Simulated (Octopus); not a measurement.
# InP (F-43m) in Octopus: equation of state

How stiff is InP in PBE, and what volume does it want? The cell is scaled to several volumes.

All numbers are computed with Octopus 16.4; they aren't measurements. Logs are shortened: lines on timing, memory, paths and dates and some standing lists are left out, and cuts for length are marked.

## (1) Starting point

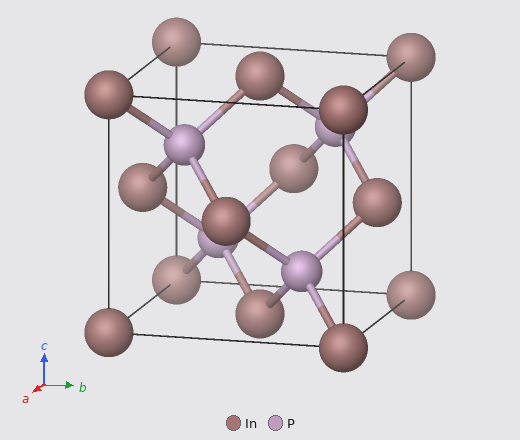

The structure, seen slightly off an axis (indium brown, phosphorus pink).

## (2) Equation of state, PBE, 25.17 Å³/atom

inp reads:

```
CalculationMode = gs
UnitsOutput = eV_Angstrom
PeriodicDimensions = 3
ExperimentalFeatures = yes
PseudopotentialSet = pseudodojo_pbe
%LatticeParameters
 1*angstrom | 1*angstrom | 1*angstrom
%
%LatticeVectors
 0 | 2.9305 | 2.9305
 2.9305 | 0 | 2.9305
 2.9305 | 2.9305 | 0
%
%ReducedCoordinates
 "In" | 0 | 0 | 0
 "P" | 0.75 | 0.75 | 0.75
%
%Spacing
 0.14290872*angstrom | 0.14290872*angstrom | 0.14290872*angstrom
%
DerivativesOrder = 8
%KPointsGrid
 8 | 8 | 8
%
KPointsUseSymmetries = yes
XCFunctional = gga_x_pbe + gga_c_pbe
SmearingFunction = fermi_dirac
Smearing = 0.05*eV
ExtraStates = 6
Eigensolver = chebyshev_filter
ConvRelDens = 3e-7
MaximumIter = 120
%Output
 density | cube
 elf | cube
 potential | cube
%
```

Potentials or basis: pseudodojo_pbe (PseudoDojo 0.5, PBE).

The run is started by

```bash
OMP_NUM_THREADS=1 octopus > out.log
```

out.log:

```text
Running octopus

Version                : 16.4
Optional libraries     :

************************** Calculation Mode **************************
Input: [CalculationMode = gs]
**********************************************************************

Input: [SpinComponents = unpolarized]

******************************* Space ********************************
Octopus will run in 3 dimension(s).
Octopus will treat the system as periodic in 3 dimension(s).
**********************************************************************

Input: [AllElectronType = no]
Input: [PseudopotentialSet = pseudodojo_pbe]
Reading Coordinates from ReducedCoordinates block

****************************** Species *******************************
  Species 'In'
    type             : pseudopotential
    file             : 'In.upf'
    file format      : UPF2
    valence charge   : 13.0
    atomic number    :  49
    form on file     : kleinman-bylander
    lmax             : 2
    llocal           : -1
    projectors per l : 2
    total projectors : 6
    application form : kleinman-bylander
    orbitals         :  9
    bound orbitals   :  9

  Species 'P'
    type             : pseudopotential
    file             : 'P.upf'
    file format      : UPF2
    valence charge   : 5.0
    atomic number    :  15
    form on file     : kleinman-bylander
    lmax             : 2
    llocal           : -1
    projectors per l : 2
    total projectors : 6
    application form : kleinman-bylander
    orbitals         :  4
    bound orbitals   :  4

**********************************************************************

***************************** Symmetries *****************************
Space group No.  216
International: F-43m
Schoenflies: Td^2
Info: The system has    24 symmorphic symmetries that can be used.
  Index                Rotation matrix                      Fractional translations
    1 :     1   0   0     0   1   0     0   0   1      0.000000    0.000000    0.000000
    2 :     0   0  -1     1   0  -1     0   1  -1      0.000000    0.000000    0.000000
    3 :     0  -1   1     0  -1   0     1  -1   0      0.000000    0.000000    0.000000
    4 :    -1   1   0    -1   0   1    -1   0   0      0.000000    0.000000    0.000000
    5 :    -1   0   0    -1   0   1    -1   1   0      0.000000    0.000000    0.000000
    6 :     1  -1   0     0  -1   0     0  -1   1      0.000000    0.000000    0.000000
[... 16 lines left out ...]
   23 :     1   0  -1     0   0  -1     0   1  -1      0.000000    0.000000    0.000000
   24 :     0  -1   1     1  -1   0     0  -1   0      0.000000    0.000000    0.000000
Info: The system also has     0 nonsymmorphic symmetries (not used for electrons).
**********************************************************************

Input: [CurvMethod = curv_affine]
Input: [DerivativesStencil = stencil_stargeneral]

****************************** Lattice *******************************
  Lattice Vectors [A]
    0.000000    2.930500    2.930500
    2.930500    0.000000    2.930500
    2.930500    2.930500    0.000000
  Cell volume =            50.3333 [A^3]
  Reciprocal-Lattice Vectors [A^-1]
   -1.072033    1.072033    1.072033
    1.072033   -1.072033    1.072033
    1.072033    1.072033   -1.072033
  Cell angles [degree]
    alpha =   60.000
    beta  =   60.000
    gamma =   60.000
**********************************************************************

Checking if the generated full k-point grid is symmetric

    29 k-points generated from parameters :
 ---------------------------------------------------
    n =    8    8    8
[... 127 lines left out ...]
Info: Mixing uses    4 steps and restarts after   20 steps.
Input: [LCAOStart = lcao_states]
Input: [LCAOScaleFactor = 1.000]
Input: [LCAOMaximumOrbitalRadius = 10.58 A]

** Warning:
**   Cannot do LCAO for all states because there are not enough atomic orbitals.
**   Required: 15. Available: 13. 2 orbitals will be randomized.

Info: Unnormalized total charge =     18.002978
Info: Renormalized total charge =     18.000000

** Warning:
**   Symmetrization discrepancy ratio (scalar) =  1.91601E-06

Info: Setting up Hamiltonian.
Info: Performing initial LCAO calculation with     13 orbitals.
Info: Getting Hamiltonian matrix elements.

Eigenvalues [eV]
 #st  Spin   Eigenvalue      Occupation
#k =       1, k = (  0.000000,  0.000000,  0.000000)
   1   --    -9.888840       2.000000
   2   --    -9.888840       2.000000
   3   --    -9.888469       2.000000
   4   --    -9.673345       2.000000
   5   --    -9.673345       2.000000
   6   --    -8.426914       2.000000
   7   --     2.961079       2.000000
   8   --     2.961079       2.000000
   9   --     2.961087       2.000000
  10   --     4.439586       2.000000
  11   --     8.914667       0.000000
  12   --     8.918012       0.000000
  13   --     8.918012       0.000000
#k =       2, k = (  0.125000,  0.000000,  0.000000)
   1   --    -9.579116       2.000000
   2   --    -9.577948       2.000000
   3   --    -9.247266       2.000000
   4   --    -9.115320       2.000000
   5   --    -9.114473       2.000000
   6   --    -8.193996       2.000000
   7   --     1.959409       2.000000
   8   --     3.046289       2.000000
   9   --     3.046338       2.000000
  10   --     5.389340       2.000000
  11   --     9.254297       0.000000
  12   --     9.257203       0.000000
  13   --     9.672418       0.000000
[... 27 further k-points ...]
Fermi energy =     7.117033 eV
Generating random wavefunctions for states       14 and above
Orthogonalizing wavefunctions.
Info: Ground-state restart information will be written to 'restart/gs'.
Info: SCF using complex wavefunctions.
Info: Starting SCF iteration.

** Warning:
**   Symmetrization discrepancy ratio (scalar) =  1.43671E-02

*********************** SCF CYCLE ITER #    1 ************************
 etot  = -1.98681275E+03 abs_ev   =  7.55E+01 rel_ev   =  6.83E-01
 ediff =        7.30E+01 abs_dens =  1.50E+00 rel_dens =  8.34E-02
Matrix vector products: 725
Converged eigenvectors: 0

#  State  KPoint  Eigenvalue [eV]  Occupation    Error
      1      29      -10.238812    2.000000   ( 1.1E-03)
      1      28      -10.225595    2.000000   ( 2.0E-03)
      1      26      -10.223714    2.000000   ( 1.0E-03)
      1      25      -10.213489    2.000000   ( 1.5E-03)
      1      27      -10.211056    2.000000   ( 1.6E-03)
      1      23      -10.206740    2.000000   ( 1.8E-03)
      1      24      -10.205243    2.000000   ( 6.9E-04)
      1      21      -10.197458    2.000000   ( 1.5E-03)
[... 23 lines left out ...]
     15       9       16.110249    0.000000   ( 8.5E-02)
     15      26       16.230128    0.000000   ( 1.2E-01)
     15      25       16.527457    0.000000   ( 1.4E-01)
     15      14       16.640614    0.000000   ( 9.4E-02)
     15      23       16.767437    0.000000   ( 1.3E-01)
     15      20       16.914388    0.000000   ( 9.9E-02)
     15      29       17.516897    0.000000   ( 1.4E-01)
     15      24       17.931542    0.000000   ( 9.4E-02)

Density of states:

-%--------------------------------------------------------------------
-%--------------------------------------------------------------------
-%--------------------------------------------------------------------
-%--------------------------------------------------------------------
-%--------------------------------------------------------------------
-%--------------------------------------------------------------------
-%--------------------------------------------------------------------
-%--------------------------------------------------------------------
%%--------------------------------------------------------------------
%%------%%----------%----%%%%%%--------%-%%-%-%%%%%--%--%%----%-------
                                  ^

Fermi energy =     3.456390 eV

**********************************************************************

*********************** SCF CYCLE ITER #    2 ************************
 etot  = -1.99559520E+03 abs_ev   =  3.09E+00 rel_ev   =  2.72E-02
 ediff =        3.23E-01 abs_dens =  4.15E-01 rel_dens =  2.31E-02
Matrix vector products: 725
Converged eigenvectors: 0
[... 151 lines left out ...]
*********************** SCF CYCLE ITER #   15 ************************
 etot  = -1.99715944E+03 abs_ev   =  4.79E-06 rel_ev   =  4.21E-08
 ediff =        5.99E-07 abs_dens =  5.93E-07 rel_dens =  3.30E-08
Matrix vector products: 725
Converged eigenvectors: 190

#  State  KPoint  Eigenvalue [eV]  Occupation    Error
      1      29      -10.821098    2.000000   ( 2.5E-08)
      1      26      -10.807566    2.000000   ( 2.5E-08)
      1      28      -10.805903    2.000000   ( 1.7E-08)
      1      24      -10.798444    2.000000   ( 1.8E-08)
      1      25      -10.793540    2.000000   ( 1.4E-08)
      1      27      -10.787836    2.000000   ( 1.7E-08)
      1      23      -10.786996    2.000000   ( 1.7E-08)
      1      21      -10.786726    2.000000   ( 1.7E-08)
[... 23 lines left out ...]
     15      17       14.484895    0.000000   ( 1.6E-02)
     15      29       14.503442    0.000000   ( 1.9E-02)
     15      26       14.546633    0.000000   ( 1.7E-02)
     15      28       14.836478    0.000000   ( 1.3E-02)
     15      23       14.885879    0.000000   ( 1.4E-02)
     15       9       14.905890    0.000000   ( 2.6E-02)
     15      27       14.922299    0.000000   ( 1.3E-02)
     15      21       15.044772    0.000000   ( 1.0E-02)

Density of states:

-%--------------------------------------------------------------------
-%--------------------------------------------------------------------
-%--------------------------------------------------------------------
-%--------------------------------------------------------------------
-%--------------------------------------------------------------------
-%--------------------------------------------------------------------
-%--------------------------------------------------------------------
%%--------------------------------------------------------------------
%%--------------------------------------------------------------------
%%----------%%%---------%-----%%%%%%%--------%-%--%%%%%%-%-%%-%%%--%--
                                        ^

Fermi energy =     3.988759 eV

**********************************************************************

Info: SCF converged in   15 iterations

** Warning:
**   Some of the states are not fully converged!

Info: Number of matrix-vector products:      10875
Info: Writing output to static/

Info: Finished writing information to 'restart/gs'.

Octopus emitted 20 warnings.
```

Wall time 4.2 min (1 thread of Arm Neoverse V1, shared host); peak memory 0.7 GiB.

Results:

| Property | Result |
| --- | --- |
| Free energy | -1997.1594 eV |
| Band gap on the k mesh | 0.71 eV, direct |

Caveat: spin-orbit coupling is left out, which moves the levels of the heavy elements.

## (3) Equation of state, PBE, 24.66 Å³/atom (volume scaled by 0.98)

inp, as its differences from that of step 2:

```diff
@@ -9,5 +9,5 @@
 %LatticeVectors
- 0 | 2.9305 | 2.9305
- 2.9305 | 0 | 2.9305
- 2.9305 | 2.9305 | 0
+ 0 | 2.9108316221 | 2.9108316221
+ 2.9108316221 | 0 | 2.9108316221
+ 2.9108316221 | 2.9108316221 | 0
 %
@@ -18,3 +18,3 @@
 %Spacing
- 0.14290872*angstrom | 0.14290872*angstrom | 0.14290872*angstrom
+ 0.14194957*angstrom | 0.14194957*angstrom | 0.14194957*angstrom
 %
@@ -32,6 +32 @@
 MaximumIter = 120
-%Output
- density | cube
- elf | cube
- potential | cube
-%
```

Potentials or basis: pseudodojo_pbe (PseudoDojo 0.5, PBE).

The run is started by

```bash
OMP_NUM_THREADS=1 octopus > out.log
```

Wall time 4.2 min (1 thread of Arm Neoverse V1, shared host); peak memory 0.7 GiB.

It converged, with:

- Free energy: -1997.1294 eV
- Band gap on the k mesh: 0.82 eV, direct

Caveat: spin-orbit coupling is left out, which moves the levels of the heavy elements.

## (4) Equation of state, PBE, 25.67 Å³/atom (volume scaled by 1.02)

inp, as its differences from that of step 3:

```diff
@@ -9,5 +9,5 @@
 %LatticeVectors
- 0 | 2.9108316221 | 2.9108316221
- 2.9108316221 | 0 | 2.9108316221
- 2.9108316221 | 2.9108316221 | 0
+ 0 | 2.9499078504 | 2.9499078504
+ 2.9499078504 | 0 | 2.9499078504
+ 2.9499078504 | 2.9499078504 | 0
 %
@@ -18,3 +18,3 @@
 %Spacing
- 0.14194957*angstrom | 0.14194957*angstrom | 0.14194957*angstrom
+ 0.14385516*angstrom | 0.14385516*angstrom | 0.14385516*angstrom
 %
```

The run is started by

```bash
OMP_NUM_THREADS=1 octopus > out.log
```

It took 4.1 min on 1 thread of Arm Neoverse V1, shared host; peak memory 0.7 GiB.

The run converged. Its results:

```yaml
Free_energy: -1997.1808 eV
Band_gap_on_the_k_mesh: 0.60 eV, direct
```

Caveat: spin-orbit coupling is left out, which moves the levels of the heavy elements.

## (5) Equation of state, PBE, 24.16 Å³/atom (volume scaled by 0.96)

inp, as its differences from that of step 4:

```diff
@@ -9,5 +9,5 @@
 %LatticeVectors
- 0 | 2.9499078504 | 2.9499078504
- 2.9499078504 | 0 | 2.9499078504
- 2.9499078504 | 2.9499078504 | 0
+ 0 | 2.8908937935 | 2.8908937935
+ 2.8908937935 | 0 | 2.8908937935
+ 2.8908937935 | 2.8908937935 | 0
 %
@@ -18,3 +18,3 @@
 %Spacing
- 0.14385516*angstrom | 0.14385516*angstrom | 0.14385516*angstrom
+ 0.14097728*angstrom | 0.14097728*angstrom | 0.14097728*angstrom
 %
```

The run is started by

```bash
OMP_NUM_THREADS=1 octopus > out.log
```

Wall time 4.2 min (1 thread of Arm Neoverse V1, shared host); peak memory 0.7 GiB.

Results (log left out):

```
Free energy            : -1997.0909 eV
Band gap on the k mesh : 0.93 eV, direct
```

Caveat: spin-orbit coupling is left out, which moves the levels of the heavy elements.

## (6) Equation of state, PBE, 26.17 Å³/atom (volume scaled by 1.04)

inp, as its differences from that of step 5:

```diff
@@ -9,5 +9,5 @@
 %LatticeVectors
- 0 | 2.8908937935 | 2.8908937935
- 2.8908937935 | 0 | 2.8908937935
- 2.8908937935 | 2.8908937935 | 0
+ 0 | 2.9690636329 | 2.9690636329
+ 2.9690636329 | 0 | 2.9690636329
+ 2.9690636329 | 2.9690636329 | 0
 %
@@ -18,3 +18,3 @@
 %Spacing
- 0.14097728*angstrom | 0.14097728*angstrom | 0.14097728*angstrom
+ 0.14478931*angstrom | 0.14478931*angstrom | 0.14478931*angstrom
 %
```

Potentials or basis: pseudodojo_pbe (PseudoDojo 0.5, PBE).

The run is started by

```bash
OMP_NUM_THREADS=1 octopus > out.log
```

It took 4.1 min on 1 thread of Arm Neoverse V1, shared host; peak memory 0.7 GiB.

The run converged. Its results:

```
Free energy            : -1997.1951 eV
Band gap on the k mesh : 0.50 eV, direct
```

Caveat: spin-orbit coupling is left out, which moves the levels of the heavy elements.

[end of part 1 of 2]
